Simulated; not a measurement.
Run report: CaPb₃, geometry relaxation

The run: geometry relaxation of CaPb₃ (Pm-3m, 4 atoms in the cell). Method and program: DFT PBEsol, scalar-relativistic, plane waves, PAW, no spin polarisation.

The structure derives from an entry of the Crystallography Open Database. Figures and captions count atoms from 1; the log counts them from 0 in places.

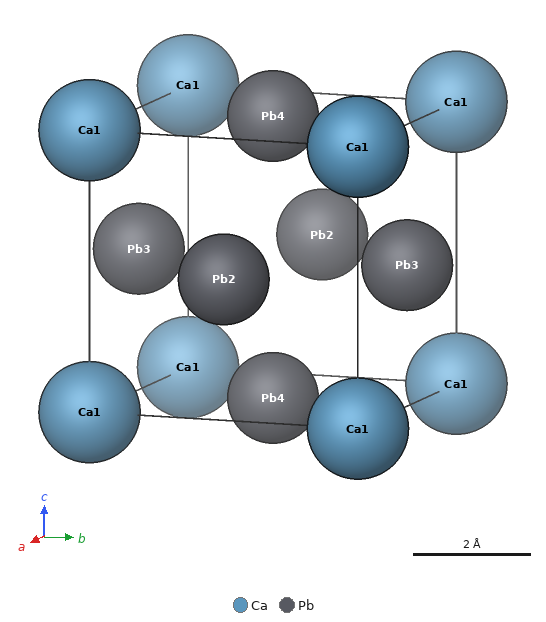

The structure as given in the input (spheres-only view of the cell of the calculation, seen slightly off an axis; atoms are numbered from 1 in the order of the input). An atom can appear more than once, as a periodic image.

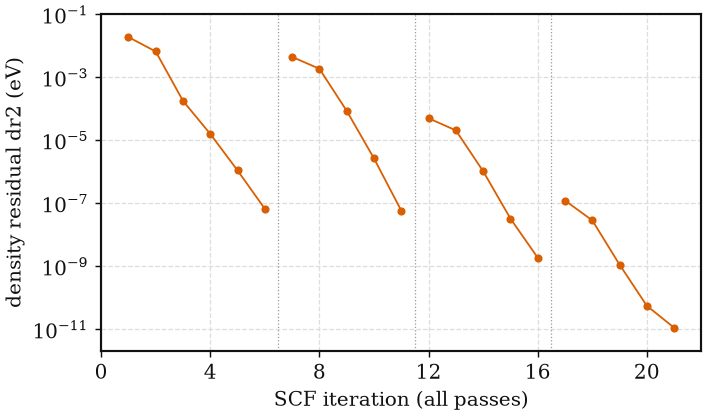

Convergence of the self-consistent field: density residual dr2 against the SCF iteration. The dotted lines part the SCF passes of the relaxation: geometry steps, rejected trials and re-solves on a re-selected basis. The passes take 6, 5, 5 and 5 iterations.

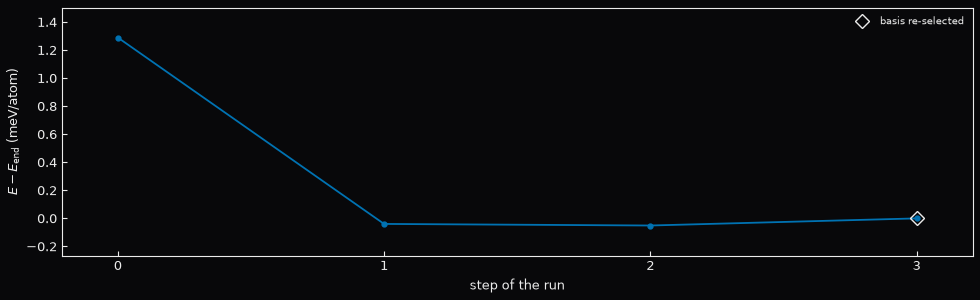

Progress of the relaxation, step by step (the first geometry is step 0 here and step 1 in the log).

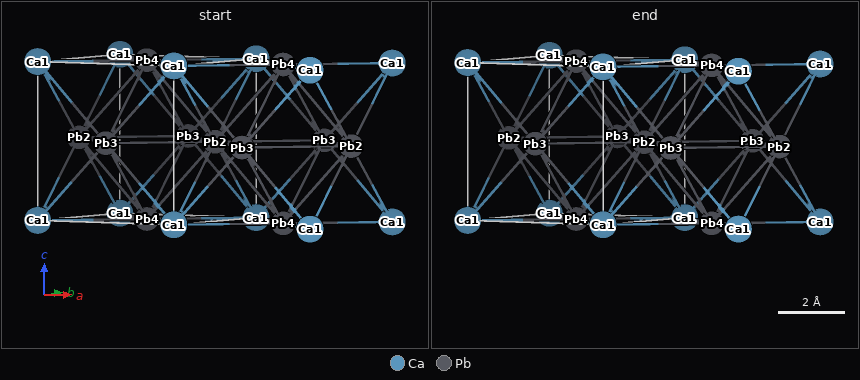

Before (left) and after (right) the relaxation, at one scale (ball-and-stick view of the cell of the calculation, repeated 2 × 1 × 1, seen at an oblique angle). Over 2 geometry steps the energy falls by 1.3 meV per atom. All forces vanish by symmetry, so only the cell relaxes. The pressure goes from −0.77 to 0.00 GPa. No atom moves by more than 0.005 Å relative to the cell. The drawn cell changes as follows: a = b = c 4.891 → 4.862 Å (−0.6 %); the volume changes by −1.8 %. Among the contacts that change: Ca1–Pb2 3.458 → 3.438 Å, Pb2–Pb3 3.458 → 3.438 Å. The space group stays Pm-3m (No. 221). A last SCF at the same geometry on a re-selected plane-wave basis shifts the energy by +0.1 meV per atom. (Atoms are counted from 1 in the order of the input.)

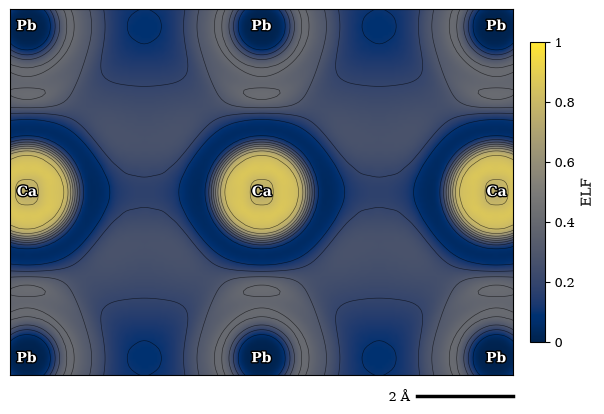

Electron localisation function on the (101) plane of the conventional cell. Ca–Pb (3.44 Å): the ELF is about 0.25 at the midpoint and 0.05 at its lowest between the atoms, which marks a largely ionic contact. The strong features right at Ca lie inside the PAW spheres (semicore, d or f shells) and say nothing about bonding. The fields are those of the smooth PAW valence density.

These pictures come from the run below.

**Input file**
```yaml
crystal:
  lattice:
    - [4.891, 0.0, 0.0]
    - [0.0, 4.891, 0.0]
    - [0.0, 0.0, 4.891]
  atoms:
    - { symbol: Ca, position: [0.0, 0.0, 0.0] }
    - { symbol: Pb, position: [0.0, 0.5, 0.5] }
    - { symbol: Pb, position: [0.5, 0.0, 0.5] }
    - { symbol: Pb, position: [0.5, 0.5, 0.0] }
basis:
  ecutwfc: 420
kpoints:
  mp_grid: { grid: [10, 10, 10] }
hamiltonian:
  xc: pbesol
scf:
  occupations: { method: gaussian, width: 0.1 }
output:
  forces: true
  stress: true
  eigenvalues: true
  write_density: true
  write_potential: true
  elf: true
  volumetric_format: npy
relax:
  adjacent_minimum: "off"
  f_tol: 0.005
  max_steps: 80
  cell: { stress_tol: 0.05 }
```

Launch command:
```bash
dft run input.yaml --threads 1 --pin off --max-ram 2560MiB --backend cpu --events-out ev --progress --plain --runs-dir out
```

**What the program printed**
```
Engine: dft, aarch64-unknown-linux-gnu
Pseudopotentials: kind: paw
Pseudopotential: Ca, paw, valence charge 10, recommended cutoff 420 eV (normal), Ca.paw
Pseudopotential: Pb, paw, valence charge 14, recommended cutoff 420 eV (normal), Pb.paw
Functional definition: PBEsol
  exchange = pbesol_x
  correlation = pbesol_c
Crystal: 4 atoms, lattice volume = 117.002 Å³
Basis set: ecut = 420 eV, 2301 PW (Γ), exchange–correlation on 72×72×72 points (8 copies of the dense FFT grid, shifted against one another)
Bands: 32, of which v1, the nominal top of the filled ones, is band 26 counted from 1 (25 counted from 0)
Symmetry: 48 space group operations
Space group: Pm-3m (ITA 221), of the structure as read, at distance tolerance 4.9e-5 Å
k-points: 56 of 1000
Non-local potential: Ca, projectors of the file, l = 0: 3, l = 1: 2, l = 2: 2
Non-local potential: Pb, projectors of the file, l = 0: 2, l = 1: 2, l = 2: 2, l = 3: 2
PAW form: soft (Blöchl's): semilocal exchange-correlation on the pseudo side does not see the compensation charge
PAW frozen core: Ca, regenerated for the run's functional, and the local potential with it (the file was generated under x = pbe(κ = 0.804, μ = 0.2195149727645171), c = pbe(β = 0.06672455060314922))
PAW frozen core: Pb, regenerated for the run's functional, and the local potential with it (the file was generated under x = pbe(κ = 0.804, μ = 0.2195149727645171), c = pbe(β = 0.06672455060314922))
PAW one-centre angular grid: Ca, 110 points (default); XC on 64 Gauss nodes
PAW one-centre angular grid: Pb, 590 points (default); XC on 64 Gauss nodes
Initial density: superposition of atomic densities (neutral atoms: chi_scale 0, normalization atom), corrected by the library's trained network
Initial wavefunctions: pseudopotential atomic-orbital guess
Functional: x = pbesol(κ = 0.804, μ = 0.12345679012345678), c = pbesol(β = 0.046)
SCF iter   1: F=—  HF=-37060.016056 eV  |F-HF|=—  |Δ(HF+E_count)|=         —  Δρ=2.94e-3  dr2=1.91e-2  ethr=1.77e-3  ⟨swp⟩=9.9  Hψ=9976  notcnv=0
preconditioner: auto → Kerker (q_TF=auto, 2.383 Å⁻¹)  [metal: Δε(μ)=0.118 eV  Ē_g=16.365 eV  σ=0.100 eV  W_gap=0.49  n_scr=26 (ndim 8)  ℏωp=24.3 eV  f_vac=0.000  D(μ)=1.75/eV (n_scr^D=6)]
SCF iter   2: F=—  HF=-37060.012805 eV  |F-HF|=—  |Δ(HF+E_count)|=   3.25e-3  Δρ=1.58e-3  dr2=6.66e-3  ethr=3.67e-5  ⟨swp⟩=1.9  Hψ=2680  notcnv=0  defer=42
preconditioner: auto → Resta (q_TF=auto, 2.383 Å⁻¹)  ε∞=3.2  [insulator: Δε(μ)=0.120 eV  Ē_g=16.355 eV  σ=0.100 eV  W_gap=0.51  n_scr=26 (ndim 8)  ℏωp=24.3 eV  f_vac=0.000  D(μ)=1.74/eV (n_scr^D=6)  ε∞_Penn≈3.2]
SCF iter   3: F=—  HF=-37060.010542 eV  |F-HF|=—  |Δ(HF+E_count)|=   2.26e-3  Δρ=2.75e-4  dr2=1.80e-4  ethr=1.28e-5  ⟨swp⟩=2.0  Hψ=3313  notcnv=0  defer=42
SCF iter   4: F=—  HF=-37060.010501 eV  |F-HF|=—  |Δ(HF+E_count)|=   4.10e-5  Δρ=7.82e-5  dr2=1.60e-5  ethr=3.47e-7  ⟨swp⟩=2.0  Hψ=2126  notcnv=0  defer=42
SCF iter   5: F=—  HF=-37060.010512 eV  |F-HF|=—  |Δ(HF+E_count)|=   1.13e-5  Δρ=2.53e-5  dr2=1.11e-6  ethr=3.07e-8  ⟨swp⟩=2.9  Hψ=3181  notcnv=0  defer=60
SCF iter   6: F=-37060.010512 eV  HF=-37060.010512 eV  |F-HF|=5.22e-8  |Δ(HF+E_count)|=   7.64e-8  Δρ=4.49e-6  dr2=6.70e-8  ethr=1.92e-10  ⟨swp⟩=14.6  Hψ=14400  notcnv=0
SCF 1 converged in 6 iterations: F = -37060.010512 eV  dr2 = 6.70e-8
  Residual-converged pass: ⟨swp⟩=1.0  Hψ=2016  notcnv=0  max |occ|·‖R‖ = 7.1e-9 eV (tolerance 1.0e-8 eV)  dr2=6.70e-8  dr2_onsite=3.42e-9  max |Δocc| = 1.1e-10
  greatest PAW one-centre occupation: 0.995 electrons in one spin orbital (limit 2), on the Ca atom at site 0 (counted from 0), in its partial waves of l = 0
relax step   1: F+E_penalty+E_count = -37060.01051173 eV  Δ(F+E_penalty+E_count) = +0.000e0 eV  max|allowed force component| = 1.004e-28 eV/Å  Δτ_max = 0.0000 Å  P = -0.769 GPa  Ω = 117.002 Å³  (6 SCF iters, dr2 threshold 1.00e-7 eV, accepted)
Crystal: 4 atoms, lattice volume = 114.650 Å³
Basis set: ecut = 420 eV, 2205 PW (Γ), exchange–correlation on 72×72×72 points (8 copies of the dense FFT grid, shifted against one another)
Initial density: handed on by an earlier stage of this run
Initial wavefunctions: those handed on with the density
iter 1 solved again at ethr=8.34e-6 eV; its pass at ethr=3.10e-3 eV (dr2=4.34e-3 eV) is discarded
SCF iter   1: F=—  HF=-37060.017334 eV  |F-HF|=—  |Δ(HF+E_count)|=         —  Δρ=9.82e-4  dr2=4.48e-3  ethr=8.34e-6  ⟨swp⟩=1.4  Hψ=10133  notcnv=0
preconditioner: auto → Kerker (q_TF=auto, 2.391 Å⁻¹)  [metal: Δε(μ)=0.019 eV  Ē_g=16.337 eV  σ=0.100 eV  W_gap=0.11  n_scr=26 (ndim 8)  ℏωp=24.5 eV  f_vac=0.000  D(μ)=1.58/eV (n_scr^D=6)]
SCF iter   2: F=—  HF=-37060.016434 eV  |F-HF|=—  |Δ(HF+E_count)|=   9.00e-4  Δρ=6.24e-4  dr2=1.88e-3  ethr=8.34e-6  ⟨swp⟩=1.7  Hψ=1861  notcnv=0
SCF iter   3: F=—  HF=-37060.015833 eV  |F-HF|=—  |Δ(HF+E_count)|=   6.01e-4  Δρ=1.41e-4  dr2=8.66e-5  ethr=3.61e-6  ⟨swp⟩=2.0  Hψ=2047  notcnv=0
SCF iter   4: F=—  HF=-37060.015828 eV  |F-HF|=—  |Δ(HF+E_count)|=   5.36e-6  Δρ=4.49e-5  dr2=2.67e-6  ethr=1.67e-7  ⟨swp⟩=2.0  Hψ=2145  notcnv=0
SCF iter   5: F=-37060.015828 eV  HF=-37060.015828 eV  |F-HF|=6.64e-9  |Δ(HF+E_count)|=   3.94e-7  Δρ=5.88e-6  dr2=5.87e-8  ethr=7.69e-10  ⟨swp⟩=12.2  Hψ=13707  notcnv=0
SCF 2 converged in 5 iterations: F = -37060.015828 eV  dr2 = 5.87e-8
  Residual-converged pass: ⟨swp⟩=1.0  Hψ=2018  notcnv=0  max |occ|·‖R‖ = 7.1e-9 eV (tolerance 1.0e-8 eV)  dr2=5.87e-8  dr2_onsite=2.14e-9  max |Δocc| = 1.5e-10
relax step   2: F+E_penalty+E_count = -37060.01582833 eV  Δ(F+E_penalty+E_count) = -5.317e-3 eV  max|allowed force component| = 2.965e-29 eV/Å  Δτ_max = 0.0000 Å  P = +0.092 GPa  Ω = 114.650 Å³  energy of the carried Pulay correction = +2.254e-4 eV  (5 SCF iters, dr2 threshold 4.00e-7 eV, accepted)
Crystal: 4 atoms, lattice volume = 114.898 Å³
iter 1 solved again at ethr=7.92e-8 eV; its pass at ethr=3.10e-3 eV (dr2=4.12e-5 eV) is discarded
SCF iter   1: F=—  HF=-37060.015876 eV  |F-HF|=—  |Δ(HF+E_count)|=         —  Δρ=1.05e-4  dr2=5.04e-5  ethr=7.92e-8  ⟨swp⟩=2.8  Hψ=9701  notcnv=0
preconditioner: auto → Kerker (q_TF=auto, 2.391 Å⁻¹)  [metal: Δε(μ)=0.107 eV  Ē_g=16.381 eV  σ=0.100 eV  W_gap=0.44  n_scr=26 (ndim 8)  ℏωp=24.5 eV  f_vac=0.000  D(μ)=1.61/eV (n_scr^D=6)]
SCF iter   2: F=—  HF=-37060.015887 eV  |F-HF|=—  |Δ(HF+E_count)|=   1.09e-5  Δρ=6.67e-5  dr2=2.08e-5  ethr=7.92e-8  ⟨swp⟩=1.8  Hψ=1911  notcnv=0
SCF iter   3: F=—  HF=-37060.015873 eV  |F-HF|=—  |Δ(HF+E_count)|=   1.36e-5  Δρ=1.51e-5  dr2=1.05e-6  ethr=4.01e-8  ⟨swp⟩=2.0  Hψ=2022  notcnv=0
SCF iter   4: F=—  HF=-37060.015873 eV  |F-HF|=—  |Δ(HF+E_count)|=   3.16e-7  Δρ=4.88e-6  dr2=3.29e-8  ethr=2.02e-9  ⟨swp⟩=2.0  Hψ=2127  notcnv=0
SCF iter   5: F=-37060.015873 eV  HF=-37060.015873 eV  |F-HF|=2.47e-10  |Δ(HF+E_count)|=   4.15e-9  Δρ=1.10e-6  dr2=1.88e-9  ethr=4.09e-11  ⟨swp⟩=9.2  Hψ=11004  notcnv=0
SCF 3 converged in 5 iterations: F = -37060.015873 eV  dr2 = 1.88e-9
relax step   3: F+E_penalty+E_count = -37060.01587315 eV  Δ(F+E_penalty+E_count) = -4.481e-5 eV  max|allowed force component| = 1.172e-28 eV/Å  Δτ_max = 0.0000 Å  P = -0.003 GPa  Ω = 114.898 Å³  energy of the carried Pulay correction = +2.015e-4 eV  (5 SCF iters, dr2 threshold 2.13e-8 eV, accepted)
Initial wavefunctions: pseudopotential atomic-orbital guess (no wavefunctions were taken with the density)
iter 1 solved again at ethr=9.65e-8 eV; its pass at ethr=3.10e-3 eV (dr2=5.02e-5 eV) is discarded
SCF iter   1: F=—  HF=-37060.015652 eV  |F-HF|=—  |Δ(HF+E_count)|=         —  Δρ=2.28e-5  dr2=1.23e-7  ethr=9.65e-8  ⟨swp⟩=3.2  Hψ=14876  notcnv=0
preconditioner: auto → Kerker (q_TF=auto, 2.391 Å⁻¹)  [metal: Δε(μ)=0.107 eV  Ē_g=16.377 eV  σ=0.100 eV  W_gap=0.44  n_scr=26 (ndim 8)  ℏωp=24.5 eV  f_vac=0.000  D(μ)=1.60/eV (n_scr^D=6)]
SCF iter   2: F=—  HF=-37060.015670 eV  |F-HF|=—  |Δ(HF+E_count)|=   1.76e-5  Δρ=1.17e-5  dr2=2.88e-8  ethr=2.36e-10  ⟨swp⟩=2.1  Hψ=3106  notcnv=0
SCF iter   3: F=—  HF=-37060.015670 eV  |F-HF|=—  |Δ(HF+E_count)|=   9.69e-9  Δρ=1.62e-6  dr2=1.13e-9  ethr=5.53e-11  ⟨swp⟩=2.0  Hψ=2788  notcnv=0
SCF iter   4: F=—  HF=-37060.015670 eV  |F-HF|=—  |Δ(HF+E_count)|=  3.64e-11  Δρ=1.53e-7  dr2=5.57e-11  ethr=2.17e-12  ⟨swp⟩=2.0  Hψ=2184  notcnv=0
SCF iter   5: F=-37060.015670 eV  HF=-37060.015670 eV  |F-HF|=7.28e-12  |Δ(HF+E_count)|=    0.00e0  Δρ=7.62e-8  dr2=1.12e-11  ethr=1.00e-12  ⟨swp⟩=7.8  Hψ=9225  notcnv=0
SCF 4 converged in 5 iterations: F = -37060.015670 eV  dr2 = 1.12e-11
relax step   4: F+E_penalty+E_count = -37060.01567006 eV  Δ(F+E_penalty+E_count) = +2.031e-4 eV  max|allowed force component| = 1.695e-28 eV/Å  Δτ_max = 0.0000 Å  P = -0.004 GPa  Ω = 114.898 Å³  stress off target by 3.53e-3 GPa  SCF on the basis re-selected at this cell (its energy is not comparable with the rows above)  (5 SCF iters)
basis re-selected at this cell: Δ(F+E_penalty+E_count) = +2.031e-4 eV, ΔP = -0.000 GPa vs the last step (what re-selecting the basis moved, of the pressure what is left beyond the Pulay correction that the steps carried, after the strain that the cell walked since its last selection, with what the two solves' SCF thresholds leave and, on support functions, any second-order correction that the steps lacked; it is no measure of the basis error at this ecutwfc). This SCF's stress stands 3.53e-3 GPa from its target on what of the cell is left free (relax.cell.stress_tol is 5.00e-2 GPa) and its largest allowed force component is 1.69e-28 eV/Å (relax.f_tol is 5.00e-3 eV/Å): within both
SCF converged after 5 iterations
Free energy (F): -37060.015670 eV
Harris-Foulkes:  -37060.015670 eV  (|F-HF|=7.28e-12)
Internal energy: -37060.007650 eV  (E = F + TS)
E sigma→0 (E₀):  -37060.011660 eV
Entropy (-TS):   -0.008020 eV (-2.005 meV/atom)
Fermi energy:    10.660862 eV
--- Per-component energies (eV) ---
  E_band       = -234.034895
  E_kinetic    = 1149.578773
  E_local      = -3740.617817  (includes V_loc(G=0)·N_el)
  E_nonlocal   = 1119.407311
  E_hartree    = 1442.053663
  E_xc         = -793.405863
  E_vxc        = -569.598475  (∫ρ·V_xc dr)
  E_paw        = -31607.134194  (= ΣΔE_a)
  E_vpaw       = -1076.912071  (= ΣTr[D̂ρ^β])
  E_aug_tail   = 0.000137  (compensation charges beyond the density's cutoff)
  E_ewald      = -4630.194806
  E_core_change = 0.305144  (= ΣΔE_core)
  E_smearing   = -0.008020  (= −TS)
  E_closure    = -0.000000  (closes the sum)
  Σ components = -37060.015670   (vs F -37060.015670, Δ=0.00e0)
--- Forces (eV/Å), atoms counted from 1 ---
  atom   1  Ca    -0.00000000     0.00000000    -0.00000000
  atom   2  Pb     0.00000000    -0.00000000    -0.00000000
  atom   3  Pb    -0.00000000     0.00000000     0.00000000
  atom   4  Pb     0.00000000    -0.00000000     0.00000000
  max |Σ_I F_I| component: 1.39e-28 eV/Å
--- Stress (GPa, compression-positive) ---
       -0.003525       0.000000       0.000000
        0.000000      -0.003525      -0.000000
        0.000000      -0.000000      -0.003525
  P = ⅓ Tr σ = -0.0035 GPa (-0.035 kbar)
--- Band table (eV; the first three rows and the last of 56) ---
  k-point 0: bands = ["-30.6323", "-11.7467", "-11.7467", "-11.7467", "-6.4123", "-6.4123", "-6.4123", "-6.3946", "-6.2478", "-6.2478", "-6.1395", "-6.1395", "-6.1395", "-6.0734", "-6.0734", "-5.9533", "-5.9257", "-5.9257", "-5.9257", "-0.6533", "4.0009", "4.0009", "7.9915", "7.9915", "7.9915", "12.4988", "12.8484", "12.8484", "12.8484", "13.1584", "13.1584", "13.3435"]
  k-point 1: bands = ["-30.6323", "-11.7482", "-11.7469", "-11.7469", "-6.4105", "-6.4018", "-6.4018", "-6.3870", "-6.2462", "-6.2409", "-6.1414", "-6.1390", "-6.1390", "-6.0793", "-6.0733", "-5.9590", "-5.9382", "-5.9382", "-5.9257", "-0.5909", "3.7573", "4.0207", "8.0474", "8.0474", "8.2040", "11.9887", "12.3914", "12.3914", "12.7015", "13.1834", "13.3481", "13.8482"]
  k-point 2: bands = ["-30.6322", "-11.7521", "-11.7474", "-11.7474", "-6.4055", "-6.3709", "-6.3709", "-6.3655", "-6.2419", "-6.2214", "-6.1464", "-6.1380", "-6.1380", "-6.0965", "-6.0729", "-5.9754", "-5.9740", "-5.9740", "-5.9257", "-0.4061", "3.1762", "4.0744", "8.2062", "8.2062", "8.6994", "11.1242", "11.8131", "11.8131", "13.0572", "13.3605", "13.4169", "14.0400"]
  k-point 55: bands = ["-30.6316", "-11.7546", "-11.7546", "-11.7546", "-6.3124", "-6.3124", "-6.3124", "-6.2946", "-6.2667", "-6.2667", "-6.2667", "-6.1121", "-6.1121", "-6.1121", "-6.0989", "-6.0989", "-5.9547", "-5.9547", "-5.9547", "2.4280", "2.4280", "2.4280", "6.2236", "7.3699", "7.3699", "7.3699", "11.9827", "14.0692", "14.0692", "14.3072", "14.3072", "14.3072"]
--- Relaxed structure (3 steps of the walk, 3 accepted, 1 SCFs on fresh bases) ---
  F+E_penalty+E_count = -37060.01567006 eV   max|allowed force component| = 1.695e-28 eV/Å   (the final SCF, on the basis selected at the relaxed cell)
  cell:  # Å, volume = 114.8977 Å³
    - [4.861501531155239, 5.055566104016494e-34, -3.851859888774472e-34]
    - [5.055566104016494e-34, 4.861501531155239, 6.419766481290786e-35]
    - [-3.851859888774472e-34, 6.419766481290786e-35, 4.861501531155239]
  atoms:
    - { symbol: Ca, position: [-3.2814181564673285e-36, -7.178102217306788e-37, 2.0508863478820794e-37] }
    - { symbol: Pb, position: [6.562836312874223e-36, 0.49999999999999994, 0.49999999999999994] }
    - { symbol: Pb, position: [0.49999999999999994, -1.025443173895458e-36, 0.49999999999999994] }
    - { symbol: Pb, position: [0.49999999999999994, 0.49999999999999994, 2.0508863476731514e-37] }
```

**Trajectory as extended XYZ (Å, eV, eV/Å), 4 frames, from step=1 to step=4**
```
4
Lattice="4.8910 0.0000 0.0000 0.0000 4.8910 0.0000 0.0000 0.0000 4.8910" Properties=species:S:1:pos:R:3:forces:R:3 step=1 energy=-37060.01051 pressure_GPa=-0.77
Ca    0.0000    0.0000    0.0000    0.0000   0.0000   0.0000
Pb    0.0000    2.4455    2.4455    0.0000   0.0000   0.0000
Pb    2.4455    0.0000    2.4455    0.0000   0.0000   0.0000
Pb    2.4455    2.4455    0.0000    0.0000   0.0000   0.0000
4
Lattice="4.8580 0.0000 0.0000 0.0000 4.8580 0.0000 0.0000 0.0000 4.8580" Properties=species:S:1:pos:R:3:forces:R:3 step=2 energy=-37060.01583 pressure_GPa=0.09
Ca    0.0000    0.0000    0.0000    0.0000   0.0000   0.0000
Pb    0.0000    2.4290    2.4290    0.0000   0.0000   0.0000
Pb    2.4290    0.0000    2.4290    0.0000   0.0000   0.0000
Pb    2.4290    2.4290    0.0000    0.0000   0.0000   0.0000
4
Lattice="4.8615 0.0000 0.0000 0.0000 4.8615 0.0000 0.0000 0.0000 4.8615" Properties=species:S:1:pos:R:3:forces:R:3 step=3 energy=-37060.01587 pressure_GPa=-0.00
Ca    0.0000    0.0000    0.0000    0.0000   0.0000   0.0000
Pb    0.0000    2.4308    2.4308    0.0000   0.0000   0.0000
Pb    2.4308    0.0000    2.4308    0.0000   0.0000   0.0000
Pb    2.4308    2.4308    0.0000    0.0000   0.0000   0.0000
4
Lattice="4.8615 0.0000 0.0000 0.0000 4.8615 0.0000 0.0000 0.0000 4.8615" Properties=species:S:1:pos:R:3:forces:R:3 step=4 energy=-37060.01567 pressure_GPa=-0.00
Ca    0.0000    0.0000    0.0000    0.0000   0.0000   0.0000
Pb    0.0000    2.4308    2.4308    0.0000   0.0000   0.0000
Pb    2.4308    0.0000    2.4308    0.0000   0.0000   0.0000
Pb    2.4308    2.4308    0.0000    0.0000   0.0000   0.0000
```

**Summary**

| quantity | value |
| --- | --- |
| outcome | converged |
| space group (tolerance 0.01 Å) | Pm-3m (221) |
| electrons treated | 52 |
| free energy | −37060.0157 eV |
| Fermi energy | 10.661 eV |
| gap on the k-point mesh | none (metallic) |
| pressure | 0.00 GPa |
| final volume | 114.90 Å³ |
| largest force (length of the vector) at the end | under 0.001 eV/Å |
| final cell | a = 4.862 Å, b = 4.862 Å, c = 4.862 Å, α = 90.00°, β = 90.00°, γ = 90.00° |
| hardware | 1 thread of Arm Neoverse V2, 24 GiB of memory available, shared host |
| wall time | 42 s |
| peak memory | 0.47 GiB |

**Notes**

Spin–orbit coupling is left out, which matters for Pb.
